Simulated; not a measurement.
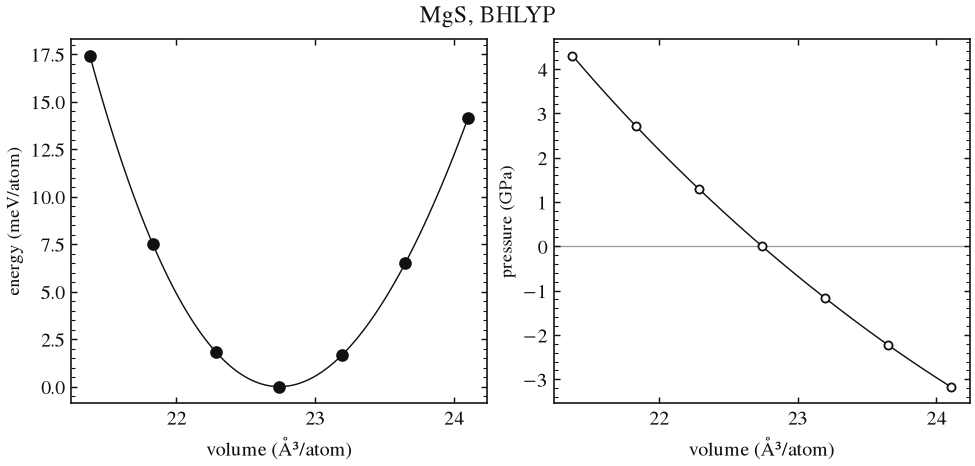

The picture above shows the energy and pressure against volume for MgS, space group F-43m (No. 216).

Cell as given: a = 4.007 Å, b = 4.007 Å, c = 4.007 Å, α = 60.00°, β = 60.00°, γ = 60.00°; 2 atoms.

Calculation: plane-wave DFT, no spin polarisation; energies at scaled volumes of the given cell, shape and fractions fixed, counted from the fit's minimum, third-order Birch-Murnaghan fit. Level: BHLYP.

```
       setting       value
        k mesh       4×4×4
   occupations       fixed
    potentials  built-in PAW
   wave cutoff      420 eV
density cutoff     1680 eV
```

Give the fitted equation-of-state parameters.

A third-order Birch–Murnaghan fit gives V0 = 22.74 Å³/atom, B0 = 61.3 GPa and B′ = 4.0.

Read off the course of the pressure.

It falls from 4.30 GPa at volume 21.38 Å³/atom to −3.17 GPa at 24.10 Å³/atom, and changes sign near 22.74 Å³/atom.

Limits of the calculation: coarse k mesh; the functional was run on potentials made for another functional.

Run time: the BHLYP equation of state behind this (2 atoms in its input) needed 57 s on one thread of Arm Neoverse V2. The host was shared, and the program was a development build.
